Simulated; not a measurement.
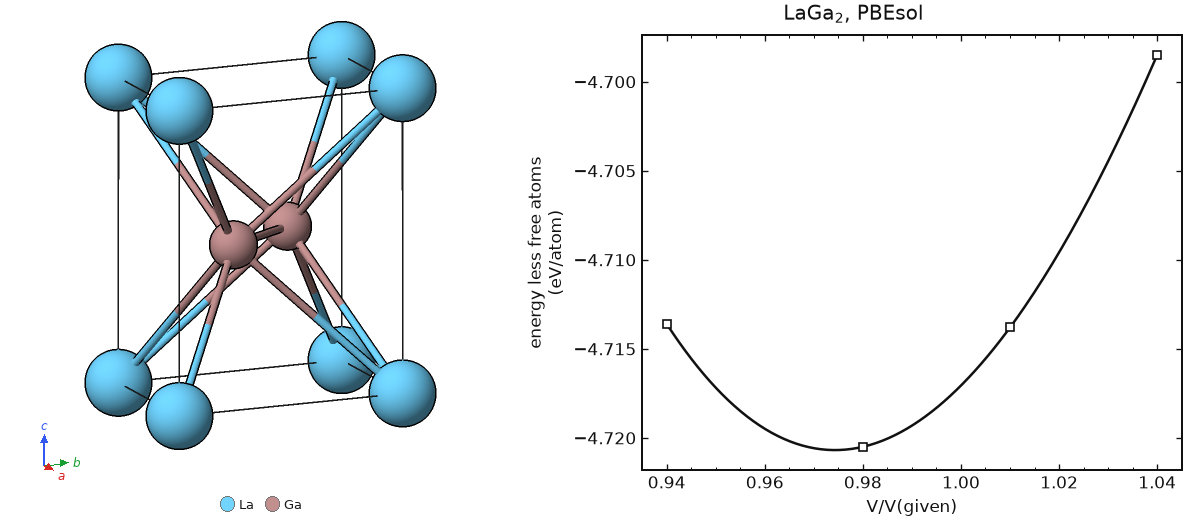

Figure. Energy less free atoms against V/V(given) for LaGa₂, space group P6/mmm (No. 191). The conventional cell is drawn beside the plot.

V(given) is 23.72 Å³/atom.

The energy less free atoms is −4.7136 eV/atom at V/V(given) 0.94 and −4.6985 eV/atom at 1.04; the lowest computed point is at V/V(given) 0.98 (−4.7205 eV/atom).

How it was computed, with an electronic-structure code: periodic Kohn-Sham DFT of a crystal at fixed atoms, scaled to the stated factor times the given cell, energy less spherical unpolarised free atoms. Level: PBEsol.

```csv
setting,value
method,all-electron LAPW
relativity,scalar
k mesh,11×11×9
occupations,Fermi–Dirac
smearing width,0.05 eV
basis error target,0.5 (meV/atom)
nucleus,Gaussian
```

Cell as given: a = 4.309 Å, b = 4.309 Å, c = 4.425 Å, α = 90.00°, β = 90.00°, γ = 120.00°; 3 atoms.

Caveats: no spin-orbit coupling on heavy atoms; the atomic fractions, and in a volume scan the shape, are frozen while scaling, which makes layered, chain and framework solids too stiff.

Timing: 4 timed runs behind this (inputs of 3 atoms) took 2.4 to 2.8 min of wall time each, on one thread of Intel Xeon at 2.5 GHz (Skylake/Cascade Lake). The hosts were shared, so the times are rough. The program was a development build.
